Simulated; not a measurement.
# Calculations on MgCdTe2

**1. Relaxation**

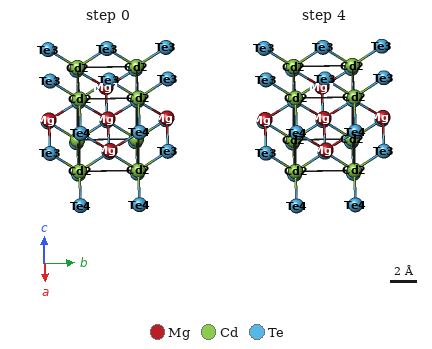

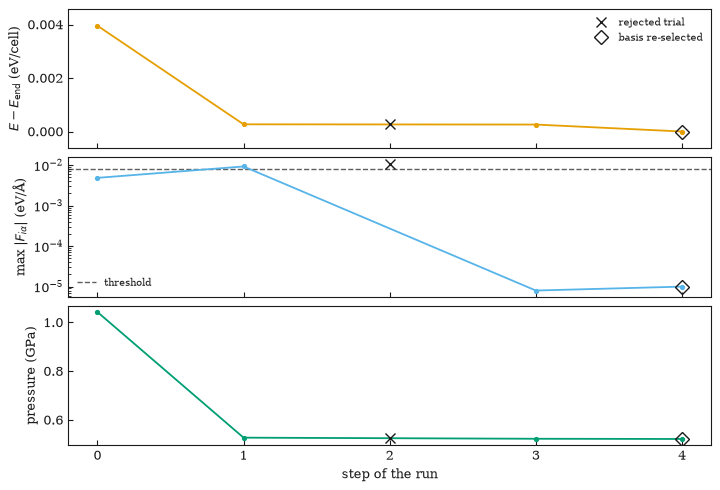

First and last geometry of a relaxation of a crystal of MgCdTe2 (set up in P-4m2), with the history of the run. The picture is a ball-and-stick view of the cell of the calculation, seen from a free direction.

Case: biaxial strain in the a-b plane of -2.0 %; c and atoms relaxed.

The calculation used DFT PBE, scalar-relativistic, plane waves, PAW. (plane-wave cutoff 420 eV; k-point mesh 6 × 6 × 4; occupations gaussian; smearing width 0.02 eV; no spin polarisation; cell relaxed at fixed a, b, gamma; force threshold 0.008 eV/Å; at most 40 steps)

### Read the history and describe the run.

It converged. After 2 accepted moves (4 points after the start) the energy has fallen by 4.0 meV per cell of the calculation. Largest force component: 0.0049 eV/Å at the start, under 0.0001 eV/Å at the end. The pressure goes from 1.04 to 0.52 GPa. The line search rejected the trial step at point 2 of the run, counted from 0. The SCF was repeated once at an unchanged geometry on a basis and grid sized afresh for the cell, which shifted the energy by 0.3 meV per cell of the calculation at most. No atom moves by more than 0.005 Å relative to the cell. The volume changes by +1.4 %, with a = b unchanged at 4.556 Å, c 6.617 → 6.707 Å (+1.4 %). Near-neighbour distances that change, for instance: Mg1–Te3 2.792 → 2.806 Å, Cd2–Te3 2.839 → 2.851 Å. The space group stays P-4m2 (No. 115).

| step | E − E(0), meV/atom | largest force component, eV/Å | pressure, GPa | volume, Å³/atom | note |
| --- | --- | --- | --- | --- | --- |
| 0 | 0.00 | 0.0049 | 1.04 | 34.343 |  |
| 1 | -0.92 | 0.0093 | 0.53 | 34.803 |  |
| 2 | -0.92 | 0.0110 | 0.52 | 34.810 | rejected |
| 3 | -0.92 | 0.0000 | 0.52 | 34.809 |  |
| 4 | -0.99 | 0.0000 | 0.52 | 34.809 | same geometry, new basis |

**2. Relaxation**

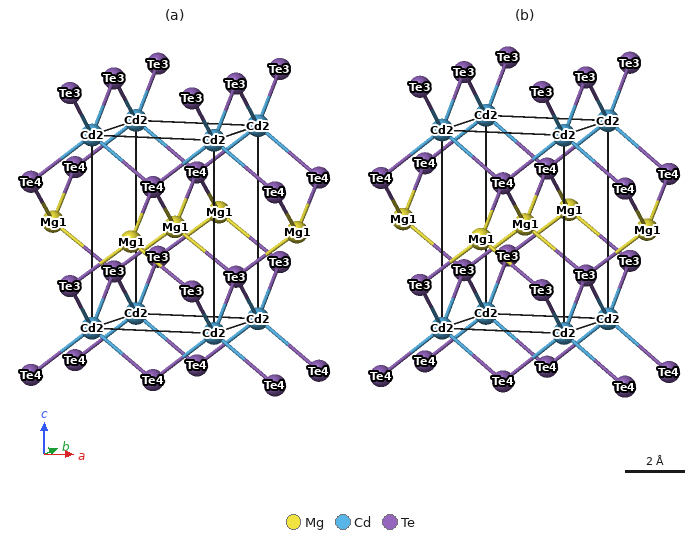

The structure of crystalline MgCdTe2 (set up in P-4m2) before (left) and after (right) a relaxation, at one scale.

Style: ball-and-stick. Shown: the cell of the calculation, slightly off an axis.

Case: biaxial strain in the a-b plane of -4.0 %; c and atoms relaxed.

Computed with DFT PBE, scalar-relativistic, plane waves, PAW. (plane-wave cutoff 420 eV; k-point mesh 6 × 6 × 4; occupations gaussian; smearing width 0.02 eV; no spin polarisation; cell relaxed at fixed a, b, gamma; force threshold 0.008 eV/Å; at most 40 steps)

### Summarise the run.

The energy falls by 4.0 meV per atom in 3 accepted moves (4 points after the start). The largest force component goes from 0.017 to 0.00017 eV/Å. Pressure: 2.23 GPa at the start and 1.10 GPa at the end. At 1 point the geometry stayed and the basis and grid were re-selected for the new cell (energy shift of 0.1 meV per atom at most each time). The atoms keep their places relative to the cell (all moves are under 0.005 Å). The drawn cell changes as follows: a = b unchanged at 4.463 Å, c 6.695 → 6.869 Å (+2.6 %); the volume changes by +2.6 %. Near-neighbour distances that change, for instance: Mg1–Te3 2.767 → 2.794 Å, Cd2–Te3 2.813 → 2.839 Å. The space group stays P-4m2 (No. 115).

**3. Series**

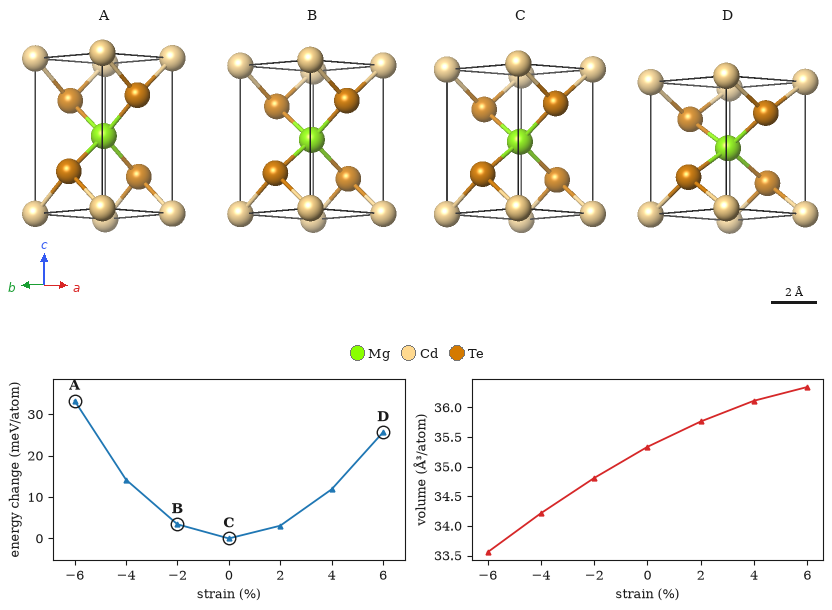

Members of a series of calculations on a crystal of MgCdTe2 (set up in P-4m2), marked on the first curve. The picture is a ball-and-stick view of the cell of the calculation, seen from a free direction.

The calculation used DFT PBE, scalar-relativistic, plane waves, PAW. Set-up: plane-wave cutoff 420 eV; k-point mesh 6 × 6 × 4; occupations gaussian; smearing width 0.02 eV; no spin polarisation.

> Which kind of strain is it, and how does the structure respond?

Biaxial strain in the a–b plane, c and atoms relaxed. A (strain −6.0 %): energy change 33.3 meV/atom, volume 33.56 Å³ per atom. B (strain −2.0 %): energy change 3.4 meV/atom, volume 34.81 Å³ per atom. C (strain 0.0 %): energy change 0.0 meV/atom, volume 35.34 Å³ per atom. D (strain 6.0 %): energy change 25.7 meV/atom, volume 36.35 Å³ per atom. The rest compares A with D. Cell: a = b 4.370 → 4.928 Å (+12.8 %), c 7.027 → 5.985 Å (−14.8 %). Volume +8.3 %. Near-neighbour distances before and after: Cd–Te 2.827 → 2.908 Å, Mg–Te 2.781 → 2.858 Å.

Wall times with 4 atoms in the input, where recorded: PBE single point, 13 s; PBE cell relaxation (6 runs), 69 s to 1.8 min each. They ran on one thread of Arm Neoverse V2. Launch command: `dft run input.yaml --threads 1 --pin off --max-ram 2560MiB --backend cpu --events-out ev --progress --plain --runs-dir out`. The times give a sense of scale, and aren't a controlled comparison. The hosts were shared with other jobs. The program was a development build.
